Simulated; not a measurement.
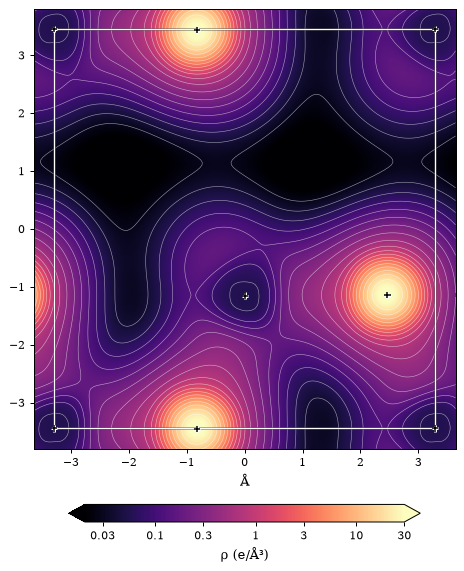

The valence electron density on a plane through atoms (crosses mark nuclei in the plane).

Theory: DFT, r2SCAN, plane waves, PAW.

Candidates:
A. GaAs, a = 3.93 Å, b = 3.93 Å, c = 6.49 Å, α = 90.00°, β = 90.00°, γ = 120.00°. Space group P6₃mc; started from the wurtzite prototype, which need not be the ambient phase; changed on purpose from its base cell (hydrostatic strain -1.5%); computed pressure about 4 GPa in this cell.
B. HfSiO4, a = 6.58 Å, b = 6.58 Å, c = 5.97 Å, α = 90.00°, β = 90.00°, γ = 90.00°. Space group I4₁/amd; started from the measured structure prototype, which need not be the ambient phase.
C. AlAs, a = 3.98 Å, b = 6.58 Å, c = 4.01 Å, α = 90.00°, β = 119.35°, γ = 90.00°. Space group P2₁; started from the wurtzite prototype, which need not be the ambient phase; changed on purpose from its base cell (shear xy strain +1.5%).

> Which candidate gave the map?

Candidate C: AlAs on the (101) plane of the conventional cell, which holds Al and As. Al–As (2.45 Å): the density is about 0.49 e/Å³ at the midpoint.

Wall times: r2SCAN single point (2 runs, 4 atoms), 9.8 to 35 s each; r2SCAN relaxation (12 atoms), 65 s. They ran on 4 threads of Arm Neoverse V1 or Arm Neoverse V2. Each time covers all that its run computed. The hosts were shared, so the times are rough. The program was a development build.
